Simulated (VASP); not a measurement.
System: CsCl-type SrTe, space group Pm-3m (No. 221), 2 atoms in the cell. The cell is scaled uniformly. Computed with VASP 6.6.1: r2SCAN, VASP PAW PBE potentials, release 64 (Sr_sv, Te), no spin polarisation, no spin-orbit coupling, 6×6×6 k mesh, 520 eV cutoff, Fermi-Dirac smearing of 0.01 eV.

At 35.18 Å³/atom the lowest conduction levels at the points plotted lie 0.95 eV (M), 1.38 eV (Γ), 2.31 eV (X) and 3.75 eV (R) above the valence top at M.

### How does each level move from 33.13 Å³/atom to 36.21 Å³/atom?

M rises by 0.14 eV, Γ rises by 0.25 eV, X rises by 0.14 eV and R falls by 0.11 eV. Straight lines against ln V have slopes of +1.6 eV at M, +2.8 eV at Γ, +1.6 eV at X and −1.3 eV at R. The lowest is the one at M, over the whole range, so among these points the gap stays direct.

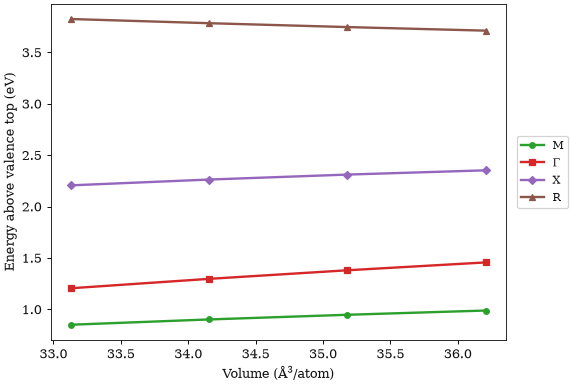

Lowest conduction level at each named k point, counted from the valence-band top at M.

```csv
volume,M (eV),Γ (eV),X (eV),R (eV)
33.13 Å³/atom,0.85,1.21,2.21,3.83
34.16 Å³/atom,0.90,1.30,2.26,3.78
35.18 Å³/atom,0.95,1.38,2.31,3.75
36.21 Å³/atom,0.99,1.46,2.35,3.71
```

The PAW data sets were made with another functional. Spin-orbit coupling is left out, which matters for Te. LDA, GGA and most meta-GGA functionals understate gaps. The usual form of SrTe is rocksalt.

Cost: 4 timed runs behind this (inputs of 2 atoms) took 67 s to 1.7 min of wall time each, on one MPI rank of AMD EPYC 7R43 (Zen 3). Launch command: `mpirun -np 1 vasp_std > vasp.out`. The hosts were shared with other jobs, which can slow a run.
